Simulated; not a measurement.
**Geometry relaxation of AlGaP$_{2}$ (part 2 of 2)**

Continued. System: AlGaP$_{2}$ (P3m1, 12 atoms in the cell). Method: DFT PBE, scalar-relativistic, plane waves, PAW, no spin polarisation; cutoff 420 eV, 12×12×2 k-mesh, Gaussian smearing of 0.02 eV. The structure derives from a Materials Project entry. It belongs to a series of runs on one base structure; here: superlattice of 3 and 3 planes along [0 0 1].

Geometry of the input (Å; fractional positions):
```
3.8871  0.0000  0.0000
-1.9435  3.3663  0.0000
0.0000  0.0000  19.1397
Al 0.3333  0.6667  0.0000
Al 0.6667  0.3333  0.1667
P  0.3333  0.6667  0.1250
P  0.6667  0.3333  0.2917
Al 0.3333  0.6667  0.3333
Ga 0.6667  0.3333  0.5000
P  0.3333  0.6667  0.4583
P  0.6667  0.3333  0.6250
Ga 0.3333  0.6667  0.6667
Ga 0.6667  0.3333  0.8333
P  0.3333  0.6667  0.7917
P  0.6667  0.3333  0.9583
```

### Output, continued
```
--- Per-component energies (eV) ---
  E_band       = -203.489809
  E_kinetic    = 835.566146
  E_local      = -12410.657948  (includes V_loc(G=0)·N_el)
  E_nonlocal   = 1510.021022
  E_hartree    = 5889.199794
  E_xc         = -694.653007
  E_vxc        = -624.259678  (∫ρ·V_xc dr)
  E_paw        = -10786.506955  (= ΣΔE_a)
  E_vpaw       = -1292.558425  (= ΣTr[D̂ρ^β])
  E_aug_tail   = -0.000307  (compensation charges beyond the density's cutoff)
  E_ewald      = -1844.892191
  E_smearing   = -0.000000  (= −TS)
  E_closure    = -0.000000  (closes the sum)
  Σ components = -17501.923446   (vs F -17501.923446, Δ=0.00e0)
--- Forces (eV/Å), atoms counted from 1 ---
  atom   1  Al     0.00000000    -0.00000000    -0.00246650
  atom   2  Al     0.00000000     0.00000000     0.00034144
  atom   3  P      0.00000000    -0.00000000     0.00119285
  atom   4  P      0.00000000     0.00000000     0.00044989
  atom   5  Al    -0.00000000    -0.00000000     0.00031769
  atom   6  Ga     0.00000000     0.00000000     0.00137451
  atom   7  P      0.00000000    -0.00000000    -0.00092285
  atom   8  P      0.00000000     0.00000000     0.00067331
  atom   9  Ga    -0.00000000    -0.00000000    -0.00288948
  atom  10  Ga     0.00000000     0.00000000    -0.00376151
  atom  11  P      0.00000000    -0.00000000     0.00233365
  atom  12  P     -0.00000000     0.00000000     0.00334839
  max |Σ_I F_I| component: 8.61e-6 eV/Å
--- Stress (GPa, compression-positive) ---
        0.000111       0.000000      -0.000000
        0.000000       0.000111      -0.000000
       -0.000000      -0.000000       0.008426
  P = ⅓ Tr σ = 0.0029 GPa (0.029 kbar)
--- Band table (eV; the first three rows and the last of 38) ---
  k-point 0: bands = ["-8.5790", "-8.5512", "-8.5201", "-8.5187", "-8.5187", "-8.4988", "-8.4988", "-8.4907", "-8.4907", "-8.4410", "-8.4410", "-8.4196", "-8.4196", "-8.4100", "-8.4100", "-6.1677", "-5.7864", "-5.6647", "-4.9329", "-4.8872", "-4.2670", "-0.2436", "1.0423", "1.0963", "3.5970", "3.6086", "4.7575", "4.7575", "4.9805", "4.9805", "5.0450", "5.0450", "5.4493", "5.4493", "5.5682", "5.5682", "5.7090", "5.9313", "5.9313", "7.4611", "7.8848", "7.9707", "8.2594", "9.0438", "9.1045", "9.7859", "9.7859", "10.0688", "10.0688", "10.0807", "10.0807"]
  k-point 1: bands = ["-8.5790", "-8.5512", "-8.5201", "-8.5187", "-8.5187", "-8.4988", "-8.4988", "-8.4907", "-8.4907", "-8.4410", "-8.4410", "-8.4196", "-8.4196", "-8.4100", "-8.4100", "-6.1551", "-5.8884", "-5.4123", "-5.3119", "-4.5346", "-4.4078", "-0.0433", "0.3369", "2.1632", "2.3569", "4.7696", "4.7757", "4.7757", "4.8916", "4.8916", "5.1139", "5.2172", "5.2172", "5.2754", "5.2754", "5.6588", "5.6588", "5.9132", "5.9132", "7.4835", "7.8099", "8.2243", "8.4025", "8.8544", "9.2066", "9.8154", "9.8154", "9.9094", "9.9094", "10.0590", "10.2181"]
  k-point 2: bands = ["-8.5807", "-8.5530", "-8.5249", "-8.5164", "-8.5155", "-8.4998", "-8.4966", "-8.4892", "-8.4882", "-8.4421", "-8.4408", "-8.4209", "-8.4194", "-8.4115", "-8.4096", "-6.0921", "-5.7148", "-5.5978", "-4.8683", "-4.8254", "-4.2116", "-0.1973", "1.0628", "1.1222", "3.5009", "3.5165", "4.2228", "4.4936", "4.5155", "4.6305", "4.8620", "4.9138", "5.0862", "5.1822", "5.3432", "5.3650", "5.4629", "5.6465", "5.8413", "7.9787", "8.3416", "8.4076", "8.6543", "9.3838", "9.4426", "9.6917", "9.8327", "9.8604", "9.9558", "10.2792", "10.2908"]
  k-point 37: bands = ["-8.6100", "-8.5922", "-8.5609", "-8.5141", "-8.4976", "-8.4776", "-8.4714", "-8.4636", "-8.4616", "-8.4432", "-8.4417", "-8.4218", "-8.4218", "-8.4186", "-8.4121", "-3.8077", "-3.7540", "-3.7433", "-3.6922", "-3.6668", "-3.5948", "-0.3879", "-0.2653", "-0.1070", "0.6184", "0.7335", "0.8579", "1.6588", "1.6950", "2.2536", "2.2813", "3.0764", "3.1370", "3.3552", "3.3960", "3.4079", "3.4384", "4.3990", "4.4096", "8.3049", "8.4739", "8.6456", "8.7081", "10.0412", "10.2249", "10.5153", "10.5181", "10.7085", "10.7112", "11.9088", "12.2160"]
--- Relaxed structure (3 steps of the walk, 3 accepted, 1 SCFs on fresh bases) ---
  F+E_penalty+E_count = -17501.92344568 eV   max|allowed force component| = 3.761e-3 eV/Å   (the final SCF, on the basis selected at the relaxed cell)
  cell:  # Å, volume = 250.5293 Å³
    - [3.88467105199721, 0.0, -3.95886435415971e-35]
    - [-1.942335525998605, 3.364223816375604, -1.732829980847446e-32]
    - [-1.9493320271085183e-34, -9.863620057169101e-32, 19.169877667201103]
  atoms:
    - { symbol: Al, position: [0.33333333333333326, 0.6666666666666666, 0.00010550611939443165] }
    - { symbol: Al, position: [0.6666666666666666, 0.3333333333333333, 0.1666721448482117] }
    - { symbol: P, position: [0.33333333333333326, 0.6666666666666666, 0.12488988233133273] }
    - { symbol: P, position: [0.6666666666666666, 0.3333333333333333, 0.2914134778314106] }
    - { symbol: Al, position: [0.33333333333333326, 0.6666666666666666, 0.3330774311932145] }
    - { symbol: Ga, position: [0.6666666666666666, 0.3333333333333333, 0.5001264614120068] }
    - { symbol: P, position: [0.33333333333333326, 0.6666666666666666, 0.45785590031121026] }
    - { symbol: P, position: [0.6666666666666666, 0.3333333333333333, 0.624956150349199] }
    - { symbol: Ga, position: [0.33333333333333326, 0.6666666666666666, 0.6668398763138039] }
    - { symbol: Ga, position: [0.6666666666666666, 0.3333333333333333, 0.8337146494436294] }
    - { symbol: P, position: [0.33333333333333326, 0.6666666666666666, 0.791714306897882] }
    - { symbol: P, position: [0.6666666666666666, 0.3333333333333333, 0.958634212948705] }
--- Löwdin populations: 12 sites ---
  site symbol       q [e]
     0     Al      2.5967
     1     Al      2.5924
     2      P      5.3476
     3      P      5.3469
     4     Al      2.5970
     5     Ga     12.9300
     6      P      5.0985
     7      P      5.0132
     8     Ga     12.9355
     9     Ga     12.9310
    10      P      5.0142
    11      P      5.2639
  spilling = 0.004269 (of n_electrons = 78.000000)
```

### Trajectory as extended XYZ (Å, eV, eV/Å), 4 frames, from step=1 to step=4
```
12
Lattice="3.8871 0.0000 0.0000 -1.9435 3.3663 0.0000 0.0000 0.0000 19.1397" Properties=species:S:1:pos:R:3:forces:R:3 step=1 energy=-17501.92255 pressure_GPa=0.03
Al    0.0000    2.2442    0.0003    0.0000   0.0000  -0.0275
Al    1.9435    1.1221    3.1903    0.0000   0.0000   0.0116
P     0.0000    2.2442    2.3922    0.0000   0.0000  -0.0064
P     1.9435    1.1221    5.5821    0.0000   0.0000  -0.0002
Al    0.0000    2.2442    6.3802    0.0000   0.0000  -0.0102
Ga    1.9435    1.1221    9.5702    0.0000   0.0000   0.0535
P     0.0000    2.2442    8.7721    0.0000   0.0000  -0.0677
P     1.9435    1.1221   11.9620    0.0000   0.0000  -0.0083
Ga    0.0000    2.2442   12.7601    0.0000   0.0000   0.0055
Ga    1.9435    1.1221   15.9501    0.0000   0.0000   0.0141
P     0.0000    2.2442   15.1520    0.0000   0.0000  -0.0177
P     1.9435    1.1221   18.3419    0.0000   0.0000   0.0534
12
Lattice="3.8829 0.0000 0.0000 -1.9414 3.3627 0.0000 0.0000 0.0000 19.1862" Properties=species:S:1:pos:R:3:forces:R:3 step=2 energy=-17501.92327 pressure_GPa=0.01
Al    0.0000    2.2418    0.0034    0.0000   0.0000  -0.0079
Al    1.9414    1.1209    3.1980    0.0000   0.0000  -0.0024
P     0.0000    2.2418    2.3952    0.0000   0.0000   0.0059
P     1.9414    1.1209    5.5893    0.0000   0.0000   0.0048
Al    0.0000    2.2418    6.3899    0.0000   0.0000  -0.0008
Ga    1.9414    1.1209    9.5961    0.0000   0.0000  -0.0076
P     0.0000    2.2418    8.7822    0.0000   0.0000   0.0135
P     1.9414    1.1209   11.9898    0.0000   0.0000   0.0072
Ga    0.0000    2.2418   12.7959    0.0000   0.0000  -0.0138
Ga    1.9414    1.1209   15.9982    0.0000   0.0000  -0.0171
P     0.0000    2.2418   15.1899    0.0000   0.0000   0.0123
P     1.9414    1.1209   18.3928    0.0000   0.0000   0.0058
12
Lattice="3.8847 0.0000 0.0000 -1.9423 3.3642 0.0000 0.0000 0.0000 19.1699" Properties=species:S:1:pos:R:3:forces:R:3 step=3 energy=-17501.92343 pressure_GPa=0.00
Al    0.0000    2.2428    0.0020    0.0000   0.0000  -0.0025
Al    1.9423    1.1214    3.1951    0.0000   0.0000   0.0003
P     0.0000    2.2428    2.3941    0.0000   0.0000   0.0012
P     1.9423    1.1214    5.5864    0.0000   0.0000   0.0005
Al    0.0000    2.2428    6.3851    0.0000   0.0000   0.0003
Ga    1.9423    1.1214    9.5874    0.0000   0.0000   0.0014
P     0.0000    2.2428    8.7770    0.0000   0.0000  -0.0009
P     1.9423    1.1214   11.9803    0.0000   0.0000   0.0007
Ga    0.0000    2.2428   12.7832    0.0000   0.0000  -0.0029
Ga    1.9423    1.1214   15.9822    0.0000   0.0000  -0.0038
P     0.0000    2.2428   15.1771    0.0000   0.0000   0.0023
P     1.9423    1.1214   18.3769    0.0000   0.0000   0.0034
12
Lattice="3.8847 0.0000 0.0000 -1.9423 3.3642 0.0000 0.0000 0.0000 19.1699" Properties=species:S:1:pos:R:3:forces:R:3 step=4 energy=-17501.92345 pressure_GPa=0.00
Al    0.0000    2.2428    0.0020    0.0000   0.0000  -0.0025
Al    1.9423    1.1214    3.1951    0.0000   0.0000   0.0003
P     0.0000    2.2428    2.3941    0.0000   0.0000   0.0012
P     1.9423    1.1214    5.5864    0.0000   0.0000   0.0004
Al    0.0000    2.2428    6.3851    0.0000   0.0000   0.0003
Ga    1.9423    1.1214    9.5874    0.0000   0.0000   0.0014
P     0.0000    2.2428    8.7770    0.0000   0.0000  -0.0009
P     1.9423    1.1214   11.9803    0.0000   0.0000   0.0007
Ga    0.0000    2.2428   12.7832    0.0000   0.0000  -0.0029
Ga    1.9423    1.1214   15.9822    0.0000   0.0000  -0.0038
P     0.0000    2.2428   15.1771    0.0000   0.0000   0.0023
P     1.9423    1.1214   18.3769    0.0000   0.0000   0.0033
```

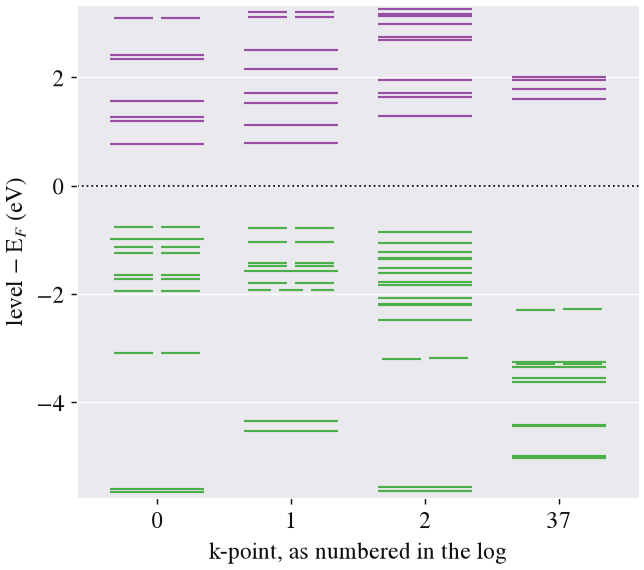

Fig. 1: Kohn–Sham levels near the Fermi level (dotted) at the few k-points that the log prints; levels within 0.02 eV of each other stand side by side. Among these points the highest filled and lowest empty levels are 1.53 eV apart, which is the gap on the mesh.

### Summary

```tsv
quantity	value
outcome	converged
space group (tolerance 0.01 Å)	P3m1 (156)
electrons treated	78
free energy	−17501.9234 eV
Fermi energy	6.696 eV
gap on the k-point mesh	1.53 eV
pressure	0.00 GPa
final volume	250.53 Å³
largest force (length of the vector) at the end	0.004 eV/Å
final cell	a = 3.885 Å, b = 3.885 Å, c = 19.170 Å, α = 90.00°, β = 90.00°, γ = 120.00°
hardware	2 threads of Arm Neoverse V1, 24 GiB of memory available, shared host
wall time	1.9 min (CPU time 3.8 min)
peak memory	0.71 GiB
```
